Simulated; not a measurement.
# Nb2N (P-3m1): reference runs

How does Nb2N come out in PBE? The cell is run as given and disturbed.

All numbers are computed with an electronic-structure code; they aren't measurements. Logs are shortened: lines on timing, memory, paths and dates and some standing lists are left out, and cuts for length are marked.

## 1. Starting point

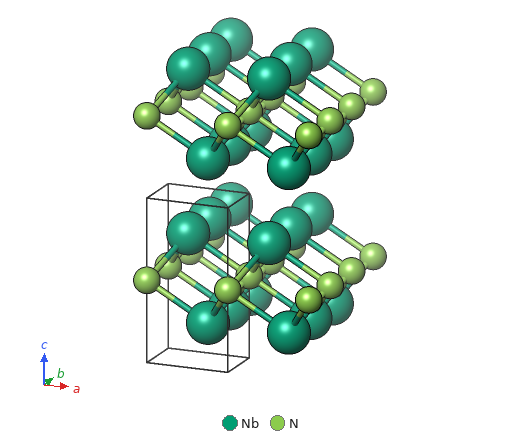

The structure, seen slightly off an axis (niobium teal, nitrogen green).

The cell comes from a database or a generator and needn't be the stable form of this composition.

## 2. Single point, PBE

File input.yaml:

```yaml
crystal:
  lattice:
    - [3.1574200603, 0.0, 0.0]
    - [-1.5787100301, 2.7344059826, 0.0]
    - [0.0, 0.0, 4.856693]
  atoms:
    - { symbol: Nb, position: [0.3333333333, 0.6666666667, 0.74758] }
    - { symbol: Nb, position: [0.6666666667, 0.3333333333, 0.25242] }
    - { symbol: "N", position: [0.0, 0.0, 0.5] }
hamiltonian:
  xc: pbe
  pseudopotentials: { kind: paw }
kpoints:
  mp_grid: { grid: [10, 10, 6] }
scf:
  occupations: { method: fermi_dirac, width: 0.05 }
output:
  forces: true
  stress: true
  eigenvalues: true
  write_density: true
  write_potential: true
  elf: true
  volumetric_format: npy
```

Potentials or basis: built-in PAW.

The run is started by

```
$ dft run input.yaml --threads 2 --pin off --max-ram 5120MiB --backend cpu --events-out ev --progress --plain --runs-dir out
```

Standard output:

```text
Warning: RAYON_NUM_THREADS=2 ignored (pool sized by the plan → 2); use --threads N
Engine: dft, x86_64-unknown-linux-gnu
Pseudopotentials: kind: paw
Pseudopotential: Nb, paw, valence charge 13, recommended cutoff 420 eV (normal), Nb.paw
Pseudopotential: N, paw, valence charge 5, recommended cutoff 420 eV (normal), N.paw
Functional definition: PBE
  parameter kappa = 0.804
  parameter beta = 0.06672455060314922
  exchange = pbe_x(kappa = kappa, mu = beta*pi^2/3)
  correlation = pbe_c(beta = beta)
Crystal: 3 atoms, lattice volume = 41.931 Å³
Basis set: ecut = 420 eV, 797 PW (Γ), exchange–correlation on 48×48×72 points (8 copies of the dense FFT grid, shifted against one another)
Bands: 20, of which v1, the nominal top of the filled ones, is band 16 counted from 1 (15 counted from 0)
Symmetry: 12 space group operations
Space group: P-3m1 (ITA 164), of the structure as read, at distance tolerance 3.5e-5 Å
k-points: 72 of 600
Non-local potential: Nb, projectors of the file, l = 0: 3, l = 1: 2, l = 2: 2, l = 3: 1
Non-local potential: N, projectors of the file, l = 0: 2, l = 1: 2, l = 2: 1
PAW form: soft (Blöchl's): semilocal exchange-correlation on the pseudo side does not see the compensation charge
PAW one-centre angular grid: Nb, 590 points (default); XC on 64 Gauss nodes
PAW one-centre angular grid: N, 110 points (default); XC on 64 Gauss nodes
Initial density: superposition of atomic densities (neutral atoms: chi_scale 0, normalization atom), corrected by the library's trained network
Initial wavefunctions: pseudopotential atomic-orbital guess
Functional: x = pbe(κ = 0.804, μ = 0.2195149727645171), c = pbe(β = 0.06672455060314922)
SCF iter   1: F=—  HF=-9491.012220 eV  |F-HF|=—  |Δ(HF+E_count)|=         —  Δρ=4.66e-3  dr2=4.68e-3  ethr=1.77e-3  ⟨swp⟩=5.6  Hψ=6419  notcnv=0
preconditioner: auto → Kerker (q_TF=auto, 2.594 Å⁻¹)  [metal: Δε(μ)=0.058 eV  Ē_g=7.381 eV  σ=0.050 eV  W_gap=0.26  n_scr=10 (ndim 8)  ℏωp=22.2 eV  f_vac=0.000  D(μ)=1.42/eV (n_scr^D=8)]
SCF iter   2: F=—  HF=-9491.011891 eV  |F-HF|=—  |Δ(HF+E_count)|=   3.30e-4  Δρ=2.69e-3  dr2=1.80e-3  ethr=1.51e-5  ⟨swp⟩=1.1  Hψ=2031  notcnv=0
SCF iter   3: F=—  HF=-9491.012035 eV  |F-HF|=—  |Δ(HF+E_count)|=   1.44e-4  Δρ=4.21e-4  dr2=6.62e-5  ethr=5.81e-6  ⟨swp⟩=2.3  Hψ=1841  notcnv=0
SCF iter   4: F=—  HF=-9491.012038 eV  |F-HF|=—  |Δ(HF+E_count)|=   3.72e-6  Δρ=1.00e-4  dr2=5.13e-6  ethr=2.13e-7  ⟨swp⟩=2.6  Hψ=1887  notcnv=0
SCF iter   5: F=—  HF=-9491.012038 eV  |F-HF|=—  |Δ(HF+E_count)|=   5.75e-7  Δρ=2.34e-5  dr2=2.74e-7  ethr=1.66e-8  ⟨swp⟩=2.0  Hψ=1743  notcnv=0
SCF iter   6: F=-9491.012038 eV  HF=-9491.012038 eV  |F-HF|=1.19e-8  |Δ(HF+E_count)|=   2.70e-8  Δρ=7.05e-6  dr2=2.42e-8  ethr=3.23e-10  ⟨swp⟩=7.1  Hψ=8018  notcnv=0
SCF 1 converged in 6 iterations: F = -9491.012038 eV  dr2 = 2.42e-8
SCF converged after 6 iterations
Free energy (F): -9491.012038 eV
Harris-Foulkes:  -9491.012038 eV  (|F-HF|=1.19e-8)
Internal energy: -9491.000779 eV  (E = F + TS)
E sigma→0 (E₀):  -9491.006408 eV
Entropy (-TS):   -0.011259 eV (-3.753 meV/atom)
Fermi energy:    17.875158 eV
--- Per-component energies (eV) ---
  E_band       = -127.489605
  E_kinetic    = 918.127914
  E_local      = -1599.097892  (includes V_loc(G=0)·N_el)
  E_nonlocal   = 281.924064
  E_hartree    = 503.374069
  E_xc         = -411.534390
  E_vxc        = -502.869236  (∫ρ·V_xc dr)
  E_paw        = -6272.724843  (= ΣΔE_a)
  E_vpaw       = -232.321214  (= ΣTr[D̂ρ^β])
  E_aug_tail   = 0.000111  (compensation charges beyond the density's cutoff)
  E_ewald      = -2911.069812
  E_smearing   = -0.011259  (= −TS)
  E_closure    = 0.000000  (closes the sum)
  Σ components = -9491.012038   (vs F -9491.012038, Δ=0.00e0)
--- Forces (eV/Å), atoms counted from 1 ---
  atom   1  Nb    -0.00000000     0.00000000    -0.23669585
  atom   2  Nb     0.00000000    -0.00000000     0.23669585
  atom   3  N      0.00000000    -0.00000000     0.00000000
  max |Σ_I F_I| component: 2.78e-17 eV/Å
--- Stress (GPa, compression-positive) ---
       -3.602415       0.000000      -0.000000
        0.000000      -3.602415       0.000000
       -0.000000      -0.000000      -2.885625
  P = ⅓ Tr σ = -3.3635 GPa (-33.635 kbar)
--- Band table (eV; the first three rows and the last of 72) ---
  k-point 0: bands = ["-37.6478", "-37.4810", "-14.2375", "-13.4485", "-13.4485", "-13.3085", "-13.3085", "-13.1479", "1.6412", "10.6440", "12.1610", "12.1610", "14.5905", "17.4837", "17.5731", "17.5731", "17.9637", "17.9637", "18.5408", "19.0542"]
  k-point 1: bands = ["-37.6371", "-37.4920", "-14.1727", "-13.4392", "-13.4392", "-13.3179", "-13.3179", "-13.2226", "1.6783", "10.5768", "12.1204", "12.1204", "14.8166", "17.1066", "17.3056", "17.3056", "18.2488", "18.2488", "18.9674", "19.4165"]
  k-point 2: bands = ["-37.6084", "-37.5215", "-13.9975", "-13.4177", "-13.4138", "-13.4138", "-13.3436", "-13.3436", "1.7534", "10.4486", "12.0439", "12.0439", "15.3817", "16.5741", "16.9428", "16.9428", "18.9967", "18.9967", "19.5272", "19.9624"]
  k-point 71: bands = ["-37.4885", "-37.4850", "-14.0487", "-14.0135", "-13.8706", "-13.7476", "-13.3359", "-13.3286", "2.0952", "11.1893", "11.3620", "12.2229", "16.0705", "16.4502", "16.4604", "17.8922", "18.1165", "19.1246", "21.1625", "21.6356"]
```

Run time: 2 s. Hardware: 2 threads of Intel Xeon at 2.70GHz, shared host; peak memory 0.38 GiB.

Results:

```
Free energy            : -9491.0120 eV
Pressure               : -3.4 GPa
Largest force          : 0.237 eV/Å
Band gap on the k mesh : none (metal or under the smearing width)
```

Forces on the atoms (eV/Å):
```
Nb   0.000  0.000 -0.237
Nb   0.000  0.000  0.237
N    0.000  0.000  0.000
```

Stress tensor (GPa, compression positive):
```
-3.60  0.00  0.00
 0.00 -3.60  0.00
 0.00  0.00 -2.89
```

Levels at points of the mesh, in eV from the Fermi level:
| k point | band 12 | band 13 | band 14 | band 15 | band 16 | band 17 | band 18 | band 19 |
| --- | --- | --- | --- | --- | --- | --- | --- | --- |
| (0.00, 0.00, 0.00) | -5.71 | -3.28 | -0.39 | -0.30 | -0.30 | 0.09 | 0.09 | 0.67 |
| (0.00, 0.00, -0.50) | -5.87 | -1.93 | -1.76 | -1.07 | -1.07 | 1.76 | 1.76 | 1.88 |
| (0.00, -0.50, 0.00) | -5.71 | -3.90 | -1.99 | -0.88 | 1.59 | 1.93 | 3.08 | 3.08 |
| (0.00, -0.50, -0.50) | -5.60 | -2.81 | -1.52 | -1.29 | 0.32 | 0.71 | 2.41 | 2.79 |

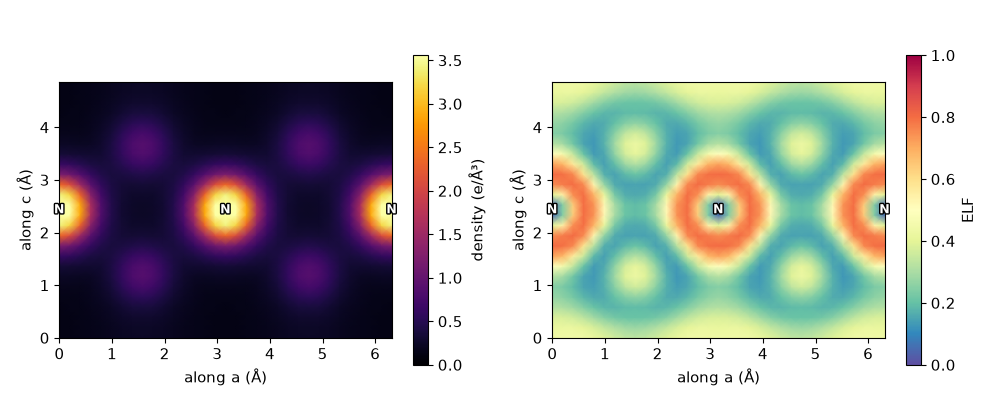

Density (left) and ELF (right) in the ac plane at y = 0.000 (fractional), which holds N. Only atoms in the plane are labelled. Both are smooth PAW fields of the valence electrons: close to the nuclei they are not physical.

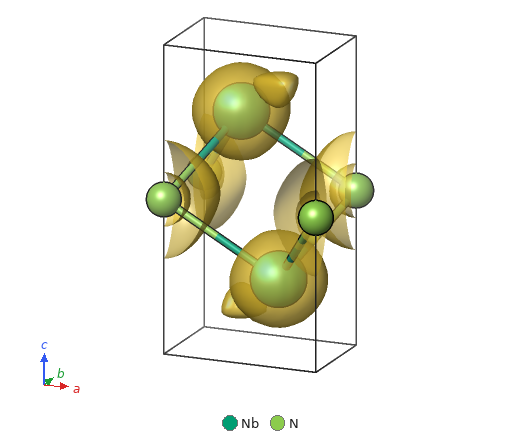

Surface of ELF = 0.66, just under the lower of the main maxima, in one cell; it is cut at the cell's faces.

The highest ELF values outside the cores: 0.80 in the shell around N, 0.7 Å from N; 0.72 between the atoms, 1.8 Å from Nb.

## 3. Single point, PBE (atoms moved at random, drawn with an rms of 0.05 Å)

File input.yaml:

```yaml
crystal:
  lattice:
    - [3.1574200603, 0.0, 0.0]
    - [-1.5787100301, 2.7344059826, 0.0]
    - [0.0, 0.0, 4.856693]
  atoms:
    - { symbol: Nb, position: [0.341672, 0.667859, 0.744321] }
    - { symbol: Nb, position: [0.676448, 0.334038, 0.259118] }
    - { symbol: "N", position: [0.009064, 0.009854, 0.498876] }
hamiltonian:
  xc: pbe
  pseudopotentials: { kind: paw }
kpoints:
  mp_grid: { grid: [10, 10, 6] }
scf:
  occupations: { method: fermi_dirac, width: 0.05 }
output:
  forces: true
  stress: true
  eigenvalues: true
```

Potentials or basis: built-in PAW.

The run is started by

```
$ dft run input.yaml --threads 2 --pin off --max-ram 5120MiB --backend cpu --events-out ev --progress --plain --runs-dir out
```

It took 8.7 s on 2 threads of Intel Xeon at 2.70GHz, shared host; peak memory 0.55 GiB.

Results (log left out):

```
Free energy            : -9491.0029 eV
Pressure               : -1.8 GPa
Largest force          : 0.494 eV/Å
Band gap on the k mesh : none (metal or under the smearing width)
```

Forces in eV/Å, atoms in the order of the input:
```
Nb  -0.067  0.153  0.272
Nb  -0.118  0.163 -0.451
N    0.185 -0.316  0.179
```

Stress tensor (GPa, compression positive):
```
-1.66 -0.06  0.21
-0.06 -1.70 -0.05
 0.21 -0.05 -1.96
```

Levels at points of the mesh, in eV from the Fermi level:
```
              k point  band 11  band 12  band 13  band 14  band 15  band 16  band 17  band 18  band 19  band 20
   (0.00, 0.00, 0.00)    -5.89    -5.89    -3.26    -0.40    -0.39    -0.32     0.16     0.17     0.83     1.34
  (0.00, 0.00, -0.50)    -6.03    -6.02    -1.85    -1.72    -1.09    -1.08     1.66     1.71     1.97     2.34
  (0.00, -0.50, 0.00)    -5.95    -5.70    -3.86    -1.94    -0.89     1.57     2.07     3.01     3.06     3.64
 (0.00, -0.50, -0.50)    -5.87    -5.73    -2.88    -1.47    -1.23     0.57     0.87     2.33     2.68     3.18
  (-0.50, 0.00, 0.00)    -5.95    -5.70    -3.86    -1.94    -0.89     1.57     2.05     3.00     3.07     3.63
 (-0.50, 0.00, -0.50)    -5.87    -5.73    -2.88    -1.47    -1.23     0.55     0.89     2.33     2.69     3.18
 (-0.50, -0.50, 0.00)    -5.94    -5.69    -3.87    -1.94    -0.89     1.57     2.05     3.00     3.06     3.65
(-0.50, -0.50, -0.50)    -5.86    -5.72    -2.89    -1.48    -1.22     0.54     0.87     2.33     2.67     3.18
```
